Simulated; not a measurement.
Consider MgO.

Input

```
crystal:
  lattice:
    - [0.0, 2.0643051271, 2.0643051271]
    - [2.0643051271, 0.0, 2.0643051271]
    - [2.0643051271, 2.0643051271, 0.0]
  atoms:
    - { symbol: Mg, position: [0.0, 0.0, 0.0] }
    - { symbol: O, position: [0.5, 0.5, 0.5] }
basis:
  ecutwfc: 420
kpoints:
  mp_grid: { grid: [10, 10, 10] }
hamiltonian:
  xc: pbesol
scf:
  occupations: { method: fixed }
output:
  forces: true
  stress: true
  eigenvalues: true
  write_density: true
  write_potential: true
  elf: true
  volumetric_format: npy
relax:
  adjacent_minimum: "off"
  f_tol: 0.001
  max_steps: 60
  cell: { stress_tol: 0.02, p_target: 22.0 }
```

Run with:

```sh
dft run input.yaml --threads 1 --pin off --max-ram 3072MiB --backend cpu --events-out ev --progress --plain --runs-dir out
```

Below, planes, directions and counts refer to the conventional cell (a = 4.06 Å, b = 4.06 Å, c = 4.06 Å, α = 90.00°, β = 90.00°, γ = 90.00°).

The fields are those of the relaxed geometry.

Space group Fm-3m; computed pressure about 22 GPa in this cell.

Computed with an electronic-structure code, DFT PBEsol, scalar-relativistic, plane waves, PAW.

> Predict the valence pseudo-density and electron localisation function between the atoms.

Mg–O (2.03 Å): ρ is about 0.4 e/Å³ halfway; the ELF peaks at about 0.85 in the valence shell of O, 0.6 Å from its nucleus, and is about 0.30 at the midpoint: a closed-shell, largely ionic contact.

> Does the calculation make it a metal, or give it a gap?

It is gapped, with a Kohn–Sham gap of 5.8 eV at the computed k-points, an upper bound to the gap of this method.

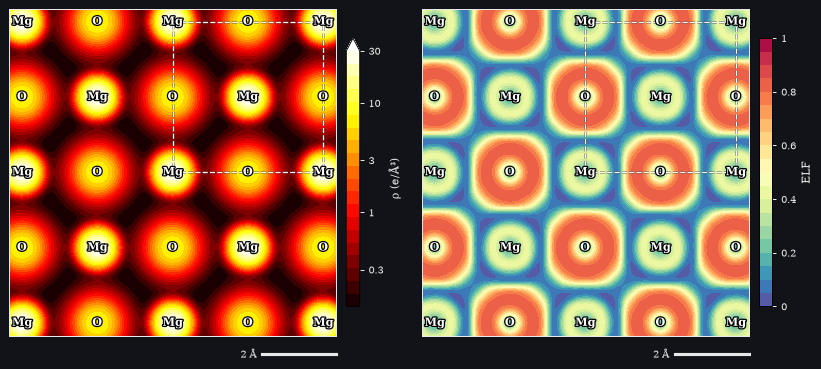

Computed valence pseudo-density and electron localisation function on the (010) plane of the conventional cell, in this order. 

In a PAW calculation such maps are meaningful between the atoms, not at the nuclei.

Timing: the PBEsol cell relaxation behind this (2 atoms in its input) took 3.8 s of wall time on one thread of Intel Xeon Platinum 8488C (Sapphire Rapids), with a peak memory of 0.34 GiB. The host was shared with other jobs. The program was a development build.
